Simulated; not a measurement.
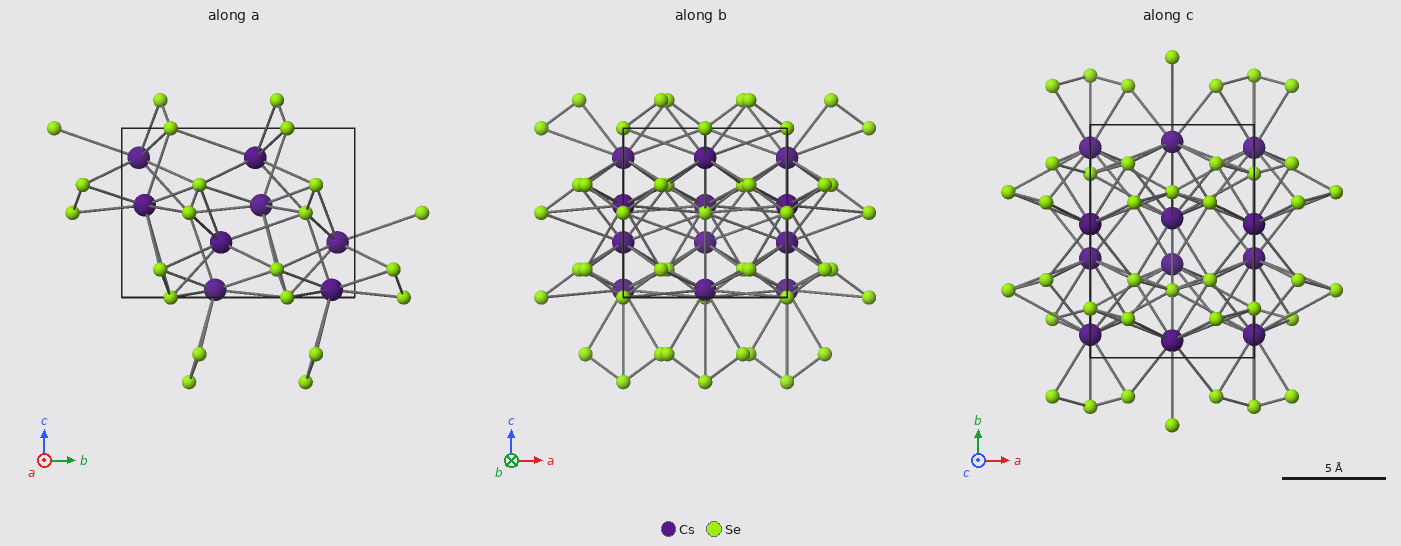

Ball-and-stick representation of a periodic structure, projected along the a axis, along the b axis and along the c axis. The wireframe shows the conventional unit cell. A few atoms beyond the faces are included.

Unit-cell dimensions: a = 8.02 Å, b = 11.41 Å, c = 8.28 Å, α = 90.00°, β = 90.00°, γ = 90.00°.

The composition is Cs₂Se₃.

> What are the crystal system and the lattice centring?

Base-centred orthorhombic.

> What space-group symmetry does the structure have?

Cmc2_1 (No. 36), with Cs on 4a, Cs on 4a, Se on 4a and Se on 8b.

Its origin is a structure as deposited in the Crystallography Open Database. Earlier steps of the study may have refined or changed the cell and positions. It was run through an electronic-structure code as a DFT input.

Cost: the PBE single point behind this (10 atoms in its input) took 27 s of wall time on one thread of Intel Xeon Platinum 8488C (Sapphire Rapids), with a peak memory of 0.72 GiB. The host was shared with other jobs. The program was a development build.
